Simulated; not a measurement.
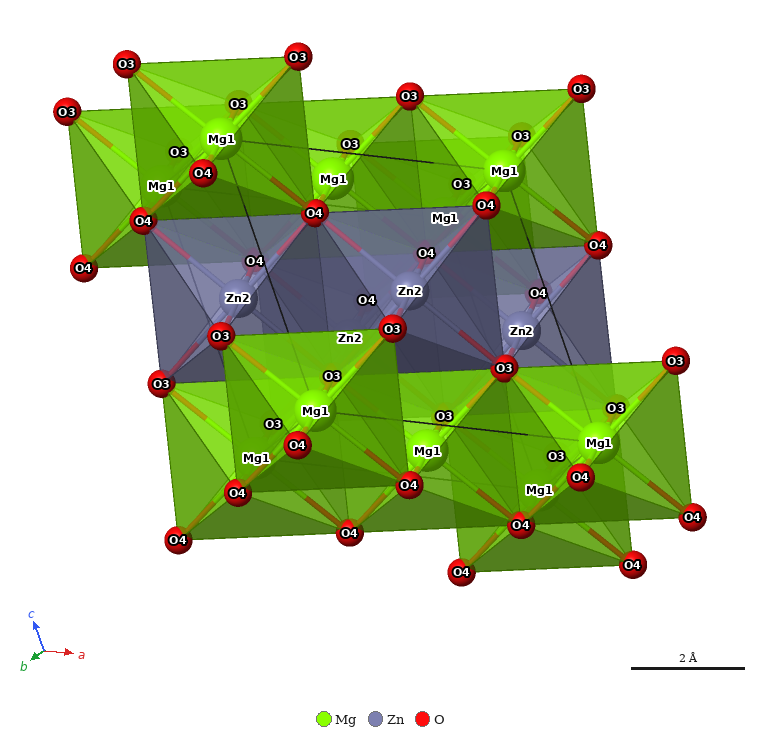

Fig. 1: The structure as given in the input (polyhedral view of the cell 2 times as large as that of the calculation, set on its symmetry axes, seen at an oblique angle; polyhedra are completed across the faces of the cell; atoms are numbered from 1 in the order of the input).

# MgZnO2: a changed input and its effect

System: MgZnO2 (4 atoms in the cell).
Method of run 1: DFT, PBE, plane waves, PAW, no spin polarisation.

The structure derives from a Materials Project entry. The geometry comes from this level: r2SCAN (a point of a series of strains). Text and figures count atoms from 1; the logs count them from 0 in places.

## The input, run 1
```yaml
crystal:
  lattice:
    - [1.5003450107, 0.8978417936, 4.8749659851]
    - [-1.5003450107, 0.8978417936, 4.8749659851]
    - [0.0, -1.7956835871, 4.8749659851]
  atoms:
    - { symbol: Mg, position: [0.0, 0.0, 0.0] }
    - { symbol: Zn, position: [0.5, 0.5, 0.5] }
    - { symbol: O, position: [0.2508128691, 0.2508128691, 0.2544431875] }
    - { symbol: O, position: [0.7491871309, 0.7491871309, 0.7455568125] }
kpoints:
  mp_grid: { grid: [10, 10, 10] }
  band_path:
    path:
      - [0.0, 0.0, 0.0]
      - [0.5, 0.5, 0.5]
      - [0.8122845701, 0.1877154299, 0.5]
      - [0.5, -0.1877154299, 0.1877154299]
      - [0.5, 0.0, 0.0]
      - [0.343857715, -0.343857715, 0.0]
      - [0.656142285, 0.0, 0.343857715]
      - [0.5, 0.0, 0.5]
    npoints: 1
hamiltonian:
  xc: pbe
scf:
  occupations: { method: fermi_dirac, width: 0.02 }
  n_extra_bands: 5
output:
  forces: true
  stress: true
  eigenvalues: true
```

Launched with:
```bash
dft run input.yaml --threads 4 --pin off --max-ram 4608MiB --backend cpu --events-out ev --progress --plain --runs-dir out
```

Hardware: 4 threads of Intel Xeon @ 2.50GHz (Skylake/Cascade Lake), 189 GiB of memory available, shared host.

## Output, shortened to warnings, some set-up lines, iterations and results (run 1)
```
Basis set: ecut = 420 eV, 759 PW (Γ), FFT grids on a1−a2, a1−a3, a1, exchange–correlation on 48×48×72 points (8 copies of the dense FFT grid, shifted against one another)
Symmetry: 4 space group operations
k-points: 282 of 1000
Initial density: superposition of atomic densities (neutral atoms: chi_scale 0, normalization atom), corrected by the library's trained network
[...]
SCF iter   1: F=—  HF=-6380.671072 eV  |F-HF|=—  |Δ(HF+E_count)|=         —  Δρ=7.97e-4  dr2=1.50e-4  ethr=1.77e-3  ⟨swp⟩=6.0  Hψ=27978  notcnv=0
SCF iter   2: F=—  HF=-6380.672471 eV  |F-HF|=—  |Δ(HF+E_count)|=   1.40e-3  Δρ=4.53e-4  dr2=4.10e-5  ethr=4.41e-7  ⟨swp⟩=2.9  Hψ=16390  notcnv=0  defer=7
SCF iter   3: F=—  HF=-6380.672531 eV  |F-HF|=—  |Δ(HF+E_count)|=   5.95e-5  Δρ=1.53e-4  dr2=4.52e-6  ethr=1.21e-7  ⟨swp⟩=2.0  Hψ=9033  notcnv=0  defer=7
SCF iter   4: F=—  HF=-6380.672541 eV  |F-HF|=—  |Δ(HF+E_count)|=   1.02e-5  Δρ=7.20e-5  dr2=9.99e-7  ethr=1.33e-8  ⟨swp⟩=2.0  Hψ=9026  notcnv=0  defer=7
SCF iter   5: F=-6380.672541 eV  HF=-6380.672541 eV  |F-HF|=6.95e-8  |Δ(HF+E_count)|=   2.09e-7  Δρ=1.89e-5  dr2=5.05e-8  ethr=2.94e-9  ⟨swp⟩=2.0  Hψ=9024  notcnv=0  defer=7
SCF iter   6: F=-6380.672541 eV  HF=-6380.672541 eV  |F-HF|=1.74e-9  |Δ(HF+E_count)|=   8.59e-8  Δρ=2.54e-6  dr2=8.79e-10  ethr=1.49e-10  ⟨swp⟩=4.7  Hψ=26020  notcnv=0
SCF 1 converged in 6 iterations: F = -6380.672541 eV  dr2 = 8.79e-10
NSCF: frozen V_eff on 8 k-points
SCF converged after 6 iterations
Free energy (F): -6380.672541 eV
Harris-Foulkes:  -6380.672541 eV  (|F-HF|=1.74e-9)
Internal energy: -6380.672541 eV  (E = F + TS)
E sigma→0 (E₀):  -6380.672541 eV
Fermi energy:    9.958193 eV
--- Per-component energies (eV) ---
  E_band       = -225.719883
  E_kinetic    = 560.881300
  E_local      = -3361.480257  (includes V_loc(G=0)·N_el)
  E_nonlocal   = 812.393334
  E_hartree    = 1274.268647
  E_xc         = -314.810308
  E_vxc        = -279.349251  (∫ρ·V_xc dr)
  E_paw        = -2442.679578  (= ΣΔE_a)
  E_vpaw       = -506.707220  (= ΣTr[D̂ρ^β])
  E_aug_tail   = 0.004506  (compensation charges beyond the density's cutoff)
  E_ewald      = -2909.250184
  E_smearing   = -0.000000  (= −TS)
  E_closure    = -0.000000  (closes the sum)
  Σ components = -6380.672541   (vs F -6380.672541, Δ=0.00e0)
--- Forces (eV/Å), atoms counted from 1 ---
  atom   1  Mg     0.00000000     0.00000000    -0.00000000
  atom   2  Zn     0.00000000    -0.00000000     0.00000000
  atom   3  O      0.00000000     0.00491470     0.11469921
  atom   4  O      0.00000000    -0.00491470    -0.11469921
  max |Σ_I F_I| component: 0.00e0 eV/Å
--- Stress (GPa, compression-positive) ---
        3.025614      -0.000000      -0.000000
       -0.000000      -3.915166      -1.129456
       -0.000000      -1.129455       2.938306
  P = ⅓ Tr σ = 0.6829 GPa (6.829 kbar)
```

The input of run 2 differs as follows (lines with − go, lines with + come):
```diff
-  xc: pbe
+  xc: r2scan
-  occupations: { method: fermi_dirac, width: 0.02 }
+  occupations: { method: fixed }
```

How does run 2 compare with run 1?

The total energies belong to different methods, so their difference says nothing on which is more stable or more accurate. The gap on the mesh goes from 2.39 to 3.07 eV. The pressure goes from 0.68 to −5.85 GPa. The largest force goes from 0.115 to 0.000 eV/Å. The functional changes from PBE to r2SCAN. The SCF takes 7 iterations against 6. The default cutoff goes from 420 to 500 eV with the change. The plane waves at Γ go from 759 to 1027. On the same kind of shared host run 2 took about 1.7 times as long.

## Output, shortened to warnings, some set-up lines, iterations and results (run 2)
```
Basis set: ecut = 500 eV, 1027 PW (Γ), FFT grids on a1−a2, a1−a3, a1, exchange–correlation on 96×96×160 points (64 copies of the dense FFT grid, shifted against one another)
Symmetry: 4 space group operations
k-points: 282 of 1000
Initial density: superposition of atomic densities (neutral atoms: chi_scale 0, normalization atom), corrected by the library's trained network
[...]
SCF iter   1: F=—  HF=-6392.928756 eV  |F-HF|=—  |Δ(HF+E_count)|=         —  Δρ=1.70e-2  dr2=5.71e-2  dr2_τ=1.08e-1  ethr=1.77e-3  ⟨swp⟩=5.0  Hψ=26637  notcnv=0  defer=837
SCF iter   2: F=—  HF=-6393.012975 eV  |F-HF|=—  |Δ(HF+E_count)|=   8.42e-2  Δρ=4.48e-3  dr2=4.63e-3  dr2_τ=6.26e-4  ethr=1.68e-4  ⟨swp⟩=2.0  Hψ=12706  notcnv=0  defer=834
SCF iter   3: F=—  HF=-6393.011583 eV  |F-HF|=—  |Δ(HF+E_count)|=   1.39e-3  Δρ=3.81e-3  dr2=2.20e-3  dr2_τ=1.60e-4  ethr=1.36e-5  ⟨swp⟩=2.0  Hψ=9591  notcnv=0  defer=845
SCF iter   4: F=—  HF=-6393.011480 eV  |F-HF|=—  |Δ(HF+E_count)|=   1.02e-4  Δρ=1.60e-3  dr2=8.31e-4  dr2_τ=5.84e-5  ethr=6.47e-6  ⟨swp⟩=2.3  Hψ=9755  notcnv=0  defer=846
SCF iter   5: F=—  HF=-6393.011312 eV  |F-HF|=—  |Δ(HF+E_count)|=   1.68e-4  Δρ=2.69e-4  dr2=1.12e-5  dr2_τ=2.50e-6  ethr=2.45e-6  ⟨swp⟩=2.3  Hψ=9393  notcnv=0  defer=845
SCF iter   6: F=—  HF=-6393.011313 eV  |F-HF|=—  |Δ(HF+E_count)|=   7.95e-7  Δρ=6.92e-5  dr2=1.02e-6  dr2_τ=5.45e-8  ethr=3.29e-8  ⟨swp⟩=2.8  Hψ=11118  notcnv=0  defer=290
SCF iter   7: F=-6393.011313 eV  HF=-6393.011313 eV  |F-HF|=1.34e-8  |Δ(HF+E_count)|=   7.84e-8  Δρ=1.65e-5  dr2=6.17e-8  dr2_τ=4.70e-9  ethr=2.94e-10  ⟨swp⟩=8.2  Hψ=34784  …
SCF 1 converged in 7 iterations: F = -6393.011313 eV  dr2 = 6.17e-8
NSCF: frozen V_eff on 8 k-points
SCF converged after 7 iterations
Free energy (F): -6393.011313 eV
Harris-Foulkes:  -6393.011313 eV  (|F-HF|=1.34e-8)
Internal energy: -6393.011313 eV  (E = F + TS)
E sigma→0 (E₀):  -6393.011313 eV
Fermi energy:    8.365121 eV
--- Per-component energies (eV) ---
  E_band       = -255.039210
  E_kinetic    = 561.978335
  E_local      = -3371.400307  (includes V_loc(G=0)·N_el)
  E_nonlocal   = 815.775479
  E_hartree    = 1282.270599
  E_xc         = -299.054723
  E_vxc        = -305.960832  (∫ρ·V_xc dr)
  E_paw        = -2473.059797  (= ΣΔE_a)
  E_vpaw       = -539.031619  (= ΣTr[D̂ρ^β])
  E_aug_tail   = 0.001993  (compensation charges beyond the density's cutoff)
  E_vtau       = 19.061969  (kinetic-family band-sum trace: ∫τ·v_τ [+ j·A + Jᵃ·Aᵃ] dr)
  E_ewald      = -2909.250184
  E_core_change = -0.272709  (= ΣΔE_core)
  E_smearing   = -0.000000  (= −TS)
  E_closure    = -0.000000  (closes the sum)
  Σ components = -6393.011313   (vs F -6393.011313, Δ=0.00e0)
--- Forces (eV/Å), atoms counted from 1 ---
  atom   1  Mg     0.00000000    -0.00000000     0.00000000
  atom   2  Zn     0.00000000     0.00000000     0.00000000
  atom   3  O      0.00000000    -0.00007014     0.00015226
  atom   4  O      0.00000000     0.00007014    -0.00015226
  max |Σ_I F_I| component: 0.00e0 eV/Å
--- Stress (GPa, compression-positive) ---
       -3.565119      -0.000000      -0.000000
       -0.000000     -10.902419      -1.387047
       -0.000000      -1.387045      -3.093528
  P = ⅓ Tr σ = -5.8537 GPa (-58.537 kbar)
```

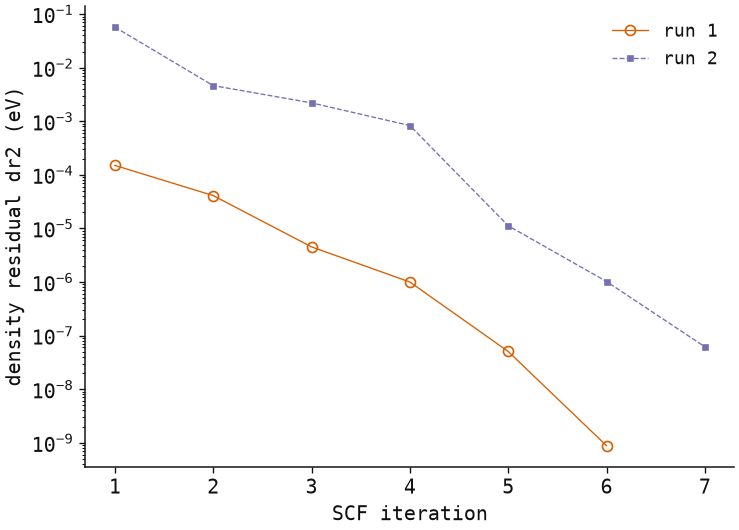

Fig. 2: Convergence of the two runs: density residual dr2 against the SCF iteration. Run 1 takes 6 iterations in all, and run 2 takes 7.

## The two runs side by side

| quantity | run 1 | run 2 |
| --- | --- | --- |
| outcome | converged | converged |
| free energy per atom (eV) | −1595.1681 | −1598.2528 |
| gap on the mesh (eV) | 2.39 | 3.07 |
| pressure (GPa) | 0.68 | −5.85 |
| largest force (eV/Å) | 0.115 | 0.000 |
| SCF iterations | 6 | 7 |
| irreducible k-points | 282 | 282 |
| plane waves at Γ | 759 | 1027 |
| wall time (shared host) | 12 s | 20 s |
